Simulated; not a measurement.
**CsHgCl$_{3}$: densities and their changes**

Space group Pm-3m.

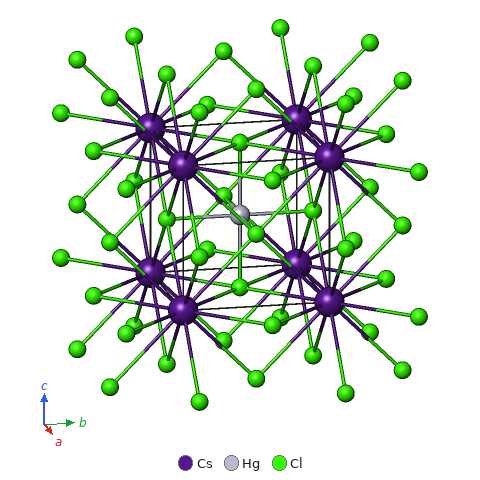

The conventional cell.

```
Cs Hg Cl
1.0
     5.44000    0.00000    0.00000
     0.00000    5.44000    0.00000
     0.00000    0.00000    5.44000
Cs Hg Cl
1 1 3
Direct
  0.00000 0.00000 0.00000
  0.50000 0.50000 0.50000
  0.00000 0.50000 0.50000
  0.50000 0.00000 0.50000
  0.50000 0.50000 0.00000
```

Computed with DFT PBE, scalar-relativistic, plane waves, PAW.

Core electrons are frozen (PAW), so the maps are meaningful between the atoms, not at the nuclei.

### 1. Bonding charge

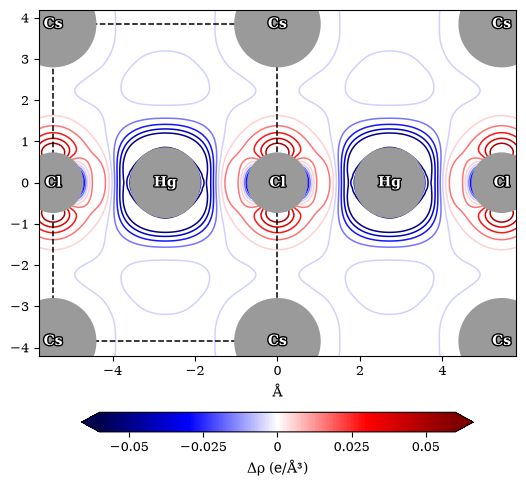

Density of the crystal less the sum of free-atom densities: a map on the (011̄) plane of the conventional cell, with grey discs over the atomic cores. Cores are masked to 1.0 Å (Cs), 0.9 Å (Hg) and 0.7 Å (Cl).

> Where does charge go when the atoms form this crystal?

Cl–Hg (2.72 Å): Δρ is +0.005 e/Å³ at the midpoint, so little or no bond charge builds up halfway.
- Over the whole cell, outside the masked cores, the largest gain lies at the edge of the masked core of Cl, and the largest loss, 0.07 e/Å³, lies 1.0 Å from a mercury nucleus.
- In all about 0.19 e an atom is rearranged against the free atoms.
- Bader charges: Cs +0.89, Hg +0.86 and Cl −0.58 e.

### 2. States by energy

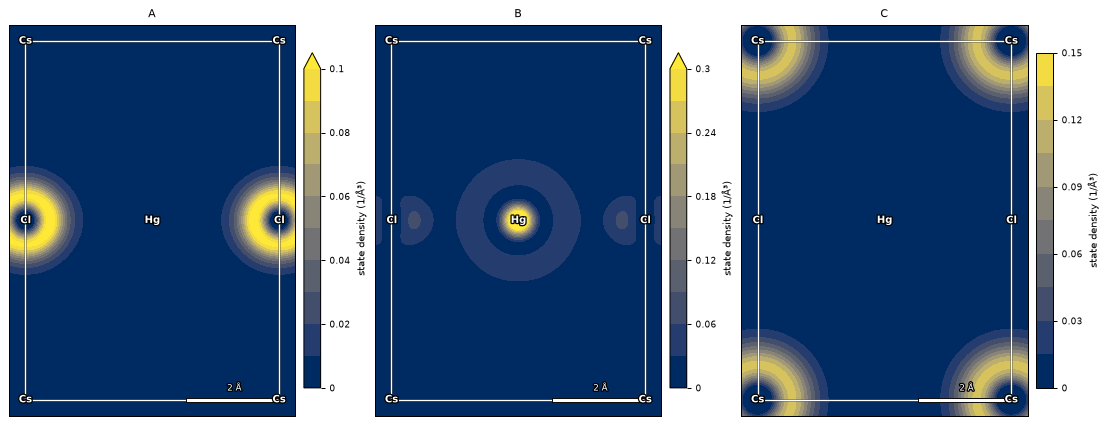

CsHgCl$_{3}$: densities of the states in three energy windows, on the (101) plane of the conventional cell.

> The windows, about the Fermi level, are −13.83 to −13.35 eV, −6.59 to −6.36 eV and 0.0 to +1.2 eV. Which panel shows which?

Panel A: −13.83 to −13.35 eV, a separate group of bands (semicore or deep states), mainly Cl 3s (95 %).
Panel B: 0.0 to +1.2 eV, the empty states just over the Fermi level, mainly Hg 6s (55 %) and Cl 3p (35 %).
Panel C: −6.59 to −6.36 eV, a separate group of bands, mainly Cs 5p (over 95 %).
The characters are Löwdin shares on a minimal set of atomic orbitals.

### 3. Change of volume

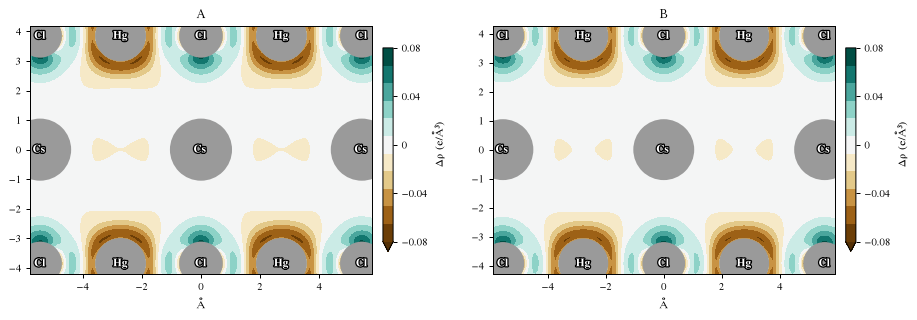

CsHgCl$_{3}$: deformation density on the (101̄) plane of the conventional cell at two volumes, with the same fractional coordinates and one colour scale. Grey discs cover the cores. Panel B has 106 % of the volume of panel A.

> How do bonds, bonding charge and pressure respond to this change of volume?

From A to B, Cl–Hg goes from 2.72 to 2.77 Å, and Δρ at its midpoint stays at +0.005 e/Å³. The pressure is −0.6 GPa in A and −1.8 GPa in B. Bader charges stay at Cs +0.89, Hg +0.86 and Cl −0.58 e. The rearranged charge is 0.19 e an atom in A and 0.20 e in B.

### 4. Moving an atom

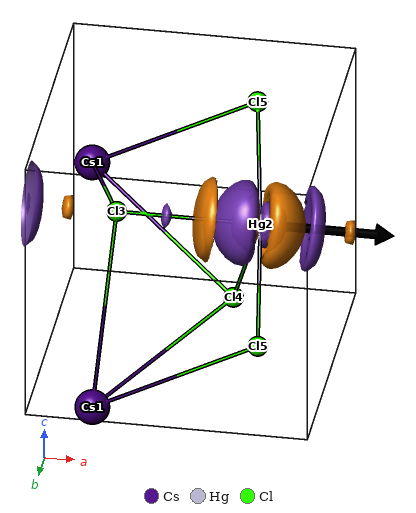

*Hg2 was moved by 0.05 Å along [1 0 0] in the axes of the cell drawn (arrow, not to scale). Change of the density less the rigid motion of the neutral atom's own density: orange surfaces at +0.004 and purple ones at −0.004 e/Å³, in the cell of the calculation (origin moved) seen at an oblique angle.*

> Describe the electronic response.

About 0.04 e is rearranged in the cell. Outside the cores the largest gain, 0.005 e/Å³, lies 1.2 Å from a mercury nucleus and 1.6 Å from a chlorine one, and the largest loss lies at the edge of the masked core of Hg.

> How much does the computed force on the atom change?

The force on it changes by 0.07 eV/Å along the move, against it: a stiffness of about 1.4 eV/Å² for this sublattice shift.

### 5. Putting it together

Charge passes from Cs (Pauling electronegativity 0.79, the largest loss an atom) to Cl (3.16, the largest gain), the direction that the scale predicts; the Bader charges fall short of whole formal charges, as they usually do. The two pressures give a mean stiffness −ΔP/Δln V of about 21 GPa over this range, with the atoms held at their fractional positions.

Run times: 25 s (base cell), 5.8 s (state densities), 24 s (scaled cell) and 34 s (moved atom), on 2 threads of Intel(R) Xeon(R) Processor @ 2.70GHz (shared host).
